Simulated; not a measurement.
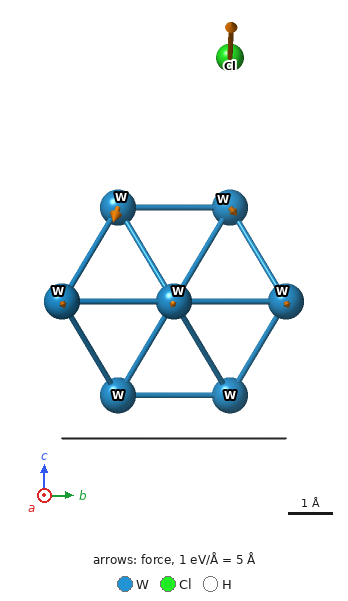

Starting geometry of a slab of composition HW$_{12}$Cl (cut from the Im-3m phase) with the computed forces as orange arrows. The picture is a ball-and-stick view of the cell of the calculation, outlined in the plane, without the vacuum, seen along the a axis.

Case: 1 HCl a cell, tilted, over a bridge W-W site. The slab is the (1 1 0) face of W with HCl on it. 4 atoms are held fixed.

All numbers below come from an electronic-structure code, DFT PBE, scalar-relativistic, plane waves, PAW.

Input
```yaml
crystal:
  lattice:
    - [5.5140853218, 0.0, 0.0]
    - [-1.8380284406, 5.1987294974, 0.0]
    - [0.0, 0.0, 22.5444318122]
  atoms:
    - { symbol: W, position: [0.25, 0.25, 0.354854807] }
    - { symbol: W, position: [0.25, 0.75, 0.354854807] }
    - { symbol: W, position: [0.75, 0.25, 0.354854807] }
    - { symbol: W, position: [0.75, 0.75, 0.354854807] }
    - { symbol: W, position: [0.5, 0.5, 0.451540141] }
    - { symbol: W, position: [0.5, 0.0, 0.451540141] }
    - { symbol: W, position: [0.0, 0.5, 0.451540141] }
    - { symbol: W, position: [0.0, 0.0, 0.451540141] }
    - { symbol: W, position: [0.75, 0.75, 0.5482524253] }
    - { symbol: W, position: [0.75, 0.25, 0.5482524253] }
    - { symbol: W, position: [0.25, 0.75, 0.5482524253] }
    - { symbol: W, position: [0.25, 0.25, 0.5482524253] }
    - { symbol: Cl, position: [1.0, 0.75, 0.7026142663] }
    - { symbol: H, position: [0.7651189458, 0.7426001993, 0.7044861254] }
basis:
  ecutwfc: 420
kpoints:
  mp_grid: { grid: [4, 4, 1] }
hamiltonian:
  xc: pbe
scf:
  occupations: { method: gaussian, width: 0.1 }
output:
  forces: true
  eigenvalues: true
relax:
  adjacent_minimum: "off"
  f_tol: 0.04
  max_steps: 100
  constraints: [{ sites: [0, 1, 2, 3] }]
efield:
  axis: 3
  dipole_correction: true
  ramp_width: 0.04
```

Command:
```bash
dft run input.yaml --threads 4 --pin off --max-ram 10240MiB --backend cpu --events-out ev --progress --plain --runs-dir out
```

Q: Is this structure relaxed? If not, where do the atoms go?

A: It isn't relaxed: the largest force vector, on Cl13, is 0.34 eV/Å. The final displacements have little in common with the starting forces (cosine between the two patterns −0.20). The largest move is that of H14, 3.01 Å at 35° to the normal (−c side). Largest moves by element: H 3.01 Å, Cl 1.75 Å, W 0.10 Å. The cell doesn't change. Among the contacts that change: W12–H14 4.732 → 2.075 Å, W10–H14 4.516 → 1.900 Å, W10–Cl13 4.368 → 2.607 Å, Cl13–H14 1.283 → 2.810 Å. New near contacts form, among them: W10–Cl13 (4.37 → 2.61 Å), W10–H14 (4.52 → 1.90 Å), W11–Cl13 (3.74 → 2.63 Å), W12–H14 (4.73 → 2.08 Å). Near contacts open, among them: Cl13–H14 (1.28 → 2.81 Å). The energy falls by 2.460 eV per cell of the calculation in 45 accepted moves (50 points after the start). The largest force component left free by the constraints goes from 0.3 to 0.029 eV/Å. The line search rejected the trial steps at points 6, 7, 9, 13, 47 of the run, counted from 0. The forces were under the threshold at step 5 (counted from 0), but the run went on from there.

Limits of the set-up: the periodic images lie only 5.5 Å apart, so the values are limited by the cell's size.

The PBE relaxation behind this (14 atoms in its input) took 14 min of wall time on 4 threads of Arm Neoverse V2, with a peak memory of 1.9 GiB. The host was shared with other jobs. The program was a development build.
